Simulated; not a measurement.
Single-point calculation of Fe3Co4 (part 1 of 2)

- system: Fe3Co4 (slab, 7 atoms in the cell)
- method: DFT PBEsol, scalar-relativistic, plane waves, PAW, spin-polarised

The structure derives from an entry of the Crystallography Open Database. It belongs to a series of runs on one base structure; here: (1 0 0) slab cut from the bulk. Figures and captions count atoms from 1; the log counts them from 0 in places.

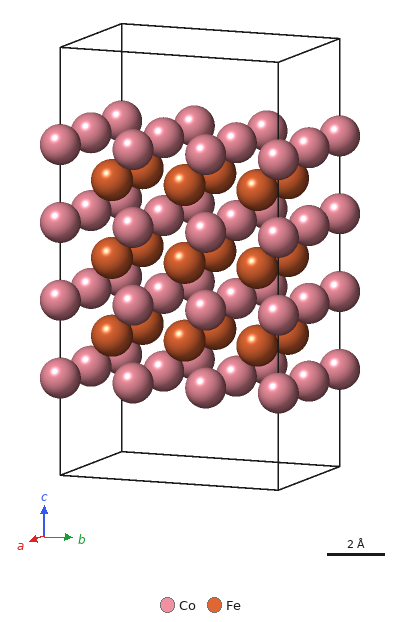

Fig. 1: The structure as given in the input (spheres-only view of the 2 × 3 repeat of the cell, with the vacuum cut short, seen slightly off an axis). An atom can appear more than once, as a periodic image.

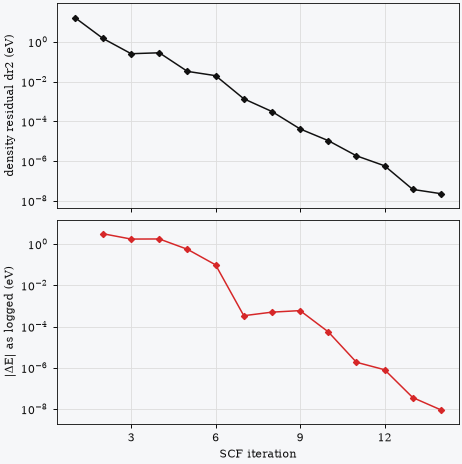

Fig. 2: Convergence of the self-consistent field: density residual dr2 and size of the energy change against the SCF iteration. The residual falls almost steadily, with no more than small rises.

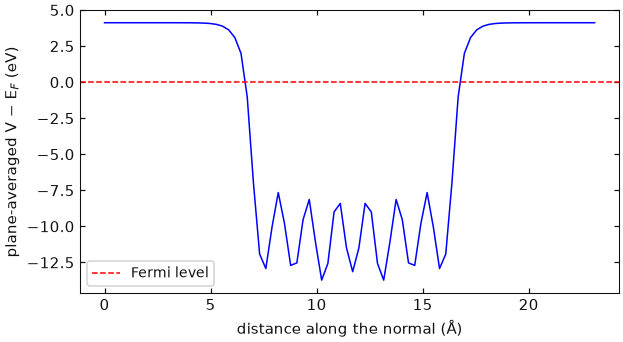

Fig. 3: Plane average of the electrostatic potential energy of an electron across the cell, from the Fermi level. The vacuum level lies 4.12 eV above the Fermi level.

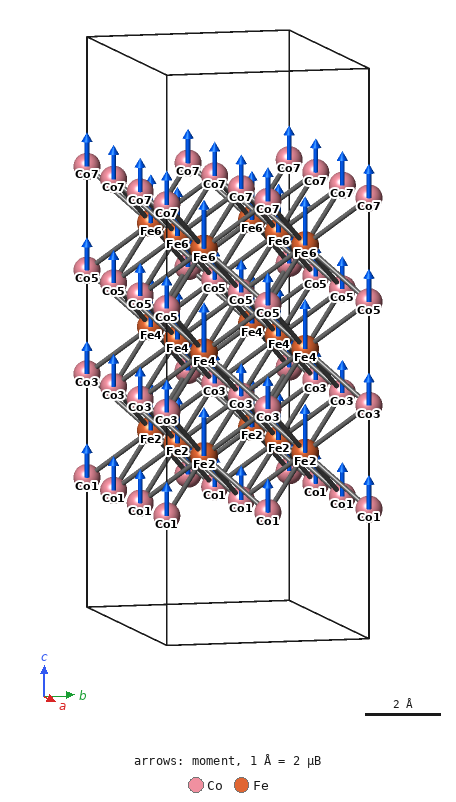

Fig. 4: Magnetic moments of the sites as blue arrows (ball-and-stick view of the 3 × 2 repeat of the cell, with the vacuum cut short, seen slightly off an axis; atoms are numbered from 1 in the order of the input); small moments hardly show. The run is collinear, so the axis drawn is arbitrary. Site moments: Fe4 (2.70 μB); Fe2, Fe6 (2.64 μB); Co1, Co7 (1.85 μB); Co3, Co5 (1.78 μB). They are counted near the atoms and needn't add up to the moment of the cell.

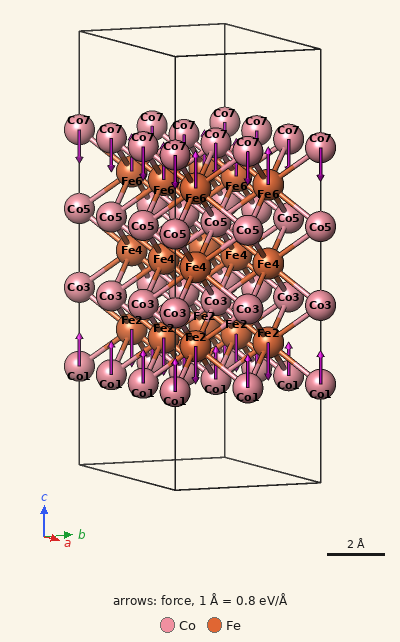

Fig. 5: Forces on the atoms as pink arrows (ball-and-stick view of the 3 × 2 repeat of the cell, with the vacuum cut short, seen slightly off an axis; atoms are numbered from 1 in the order of the input). The largest act on Fe2, Fe6 (1.10 eV/Å); Co1, Co7 (0.98 eV/Å). The geometry is not a stationary point of this energy.

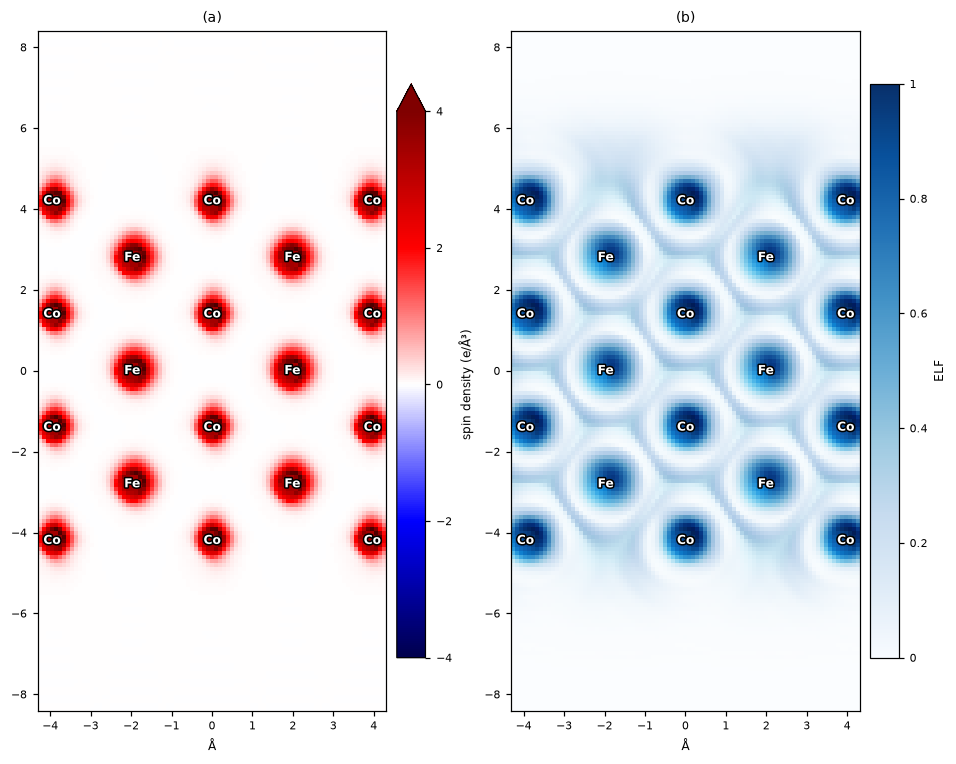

Fig. 6: (a) magnetisation density (up minus down); (b) electron localisation function on the (110) plane of the calculation cell, a cut from vacuum to vacuum. Atoms in the plane: Co and Fe. Fe–Co (2.43 Å): the ELF is about 0.25 at the midpoint (no shared electron pair). The strong features right at Co and Fe lie inside the PAW spheres (semicore, d or f shells) and say nothing about bonding. The cell of the calculation (7 atoms) carries 15.1 μB net. The fields are those of the smooth PAW valence density.

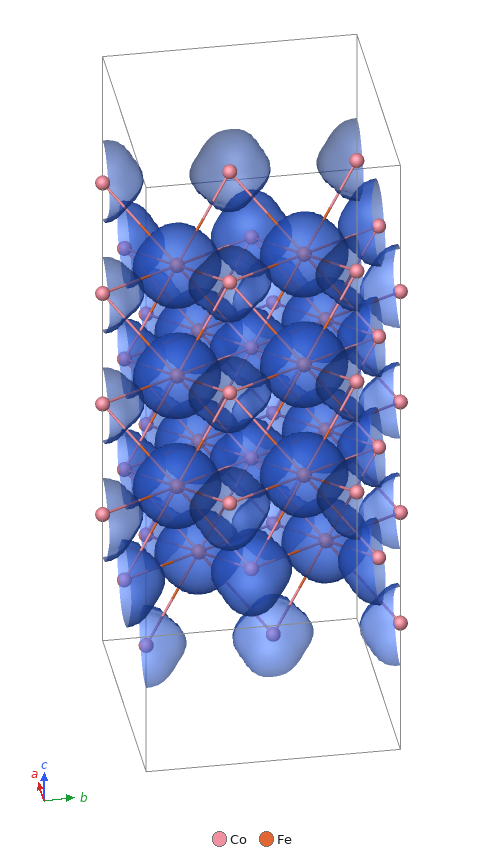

Fig. 7: Isosurface of the spin density at +0.1 e/Å³ (blue), seen at an oblique angle. Sticks mark near contacts. The cell of the calculation (7 atoms) carries 15.1 μB net.

The input and output of the run follow.

Input file:
```yaml
crystal:
  lattice:
    - [2.800416293, 0.0, 0.0]
    - [0.0, 2.800416293, 0.0]
    - [0.0, 0.0, 23.401248879]
  atoms:
    - { symbol: Co, position: [0.0, 0.0, 0.3204957154], spin: 1.98 }
    - { symbol: Fe, position: [0.5, 0.5, 0.3803304769], spin: 2.99 }
    - { symbol: Co, position: [0.0, 0.0, 0.4401652385], spin: 1.98 }
    - { symbol: Fe, position: [0.5, 0.5, 0.5], spin: 2.99 }
    - { symbol: Co, position: [0.0, 0.0, 0.5598347615], spin: 1.98 }
    - { symbol: Fe, position: [0.5, 0.5, 0.6196695231], spin: 2.99 }
    - { symbol: Co, position: [0.0, 0.0, 0.6795042846], spin: 1.98 }
basis:
  ecutwfc: 420
kpoints:
  mp_grid: { grid: [12, 12, 1] }
hamiltonian:
  xc: pbesol
scf:
  occupations: { method: gaussian, width: 0.1 }
output:
  forces: true
  stress: true
  eigenvalues: true
  populations: true
  write_density: true
  write_potential: true
  elf: true
  volumetric_format: npy
magnetization:
  spin_polarized: true
efield:
  axis: 3
  dipole_correction: true
  ramp_width: 0.04
```

Run as:
```bash
dft run input.yaml --threads 2 --pin off --max-ram 5120MiB --backend cpu --events-out ev --progress --plain --runs-dir out
```

The program's output:
```
Engine: dft, x86_64-unknown-linux-gnu
Pseudopotentials: kind: paw
Pseudopotential: Co, paw, valence charge 17, recommended cutoff 420 eV (normal), Co.paw
Pseudopotential: Fe, paw, valence charge 16, recommended cutoff 420 eV (normal), Fe.paw
Functional definition: PBEsol
  exchange = pbesol_x
  correlation = pbesol_c
Crystal: 7 atoms, lattice volume = 183.520 Å³
Basis set: ecut = 420 eV, 3643 PW (Γ), exchange–correlation on 40×40×320 points (8 copies of the dense FFT grid, shifted against one another)
Bands: 80, of which v1, the nominal top of the filled ones, is band 58 counted from 1 (57 counted from 0)
Symmetry: 8 space group operations
k-points: 28 of 144
Non-local potential: Co, projectors of the file, l = 0: 3, l = 1: 2, l = 2: 3, l = 3: 1
Non-local potential: Fe, projectors of the file, l = 0: 3, l = 1: 2, l = 2: 3, l = 3: 1
PAW form: soft (Blöchl's): semilocal exchange-correlation on the pseudo side does not see the compensation charge
PAW frozen core: Co, regenerated for the run's functional, and the local potential with it (the file was generated under x = pbe(κ = 0.804, μ = 0.2195149727645171), c = pbe(β = 0.06672455060314922))
PAW frozen core: Fe, regenerated for the run's functional, and the local potential with it (the file was generated under x = pbe(κ = 0.804, μ = 0.2195149727645171), c = pbe(β = 0.06672455060314922))
PAW one-centre angular grid: Co, 590 points (default); XC on 64 Gauss nodes
PAW one-centre angular grid: Fe, 590 points (default); XC on 64 Gauss nodes
Initial density: superposition of atomic densities (neutral atoms: chi_scale 0, normalization atom)
Starting moments: Σ|m| = 16.89 μB on 7 of 7 sites
Initial wavefunctions: pseudopotential atomic-orbital guess
Functional: x = pbesol(κ = 0.804, μ = 0.12345679012345678), c = pbesol(β = 0.046)
```

Cost: the PBEsol single point behind this (7 atoms in its input) needed 43 s of wall time on 2 threads of Intel Xeon 6975P-C (Granite Rapids), with a peak memory of 0.9 GiB. The host was shared, so the time is rough. The program was a development build.
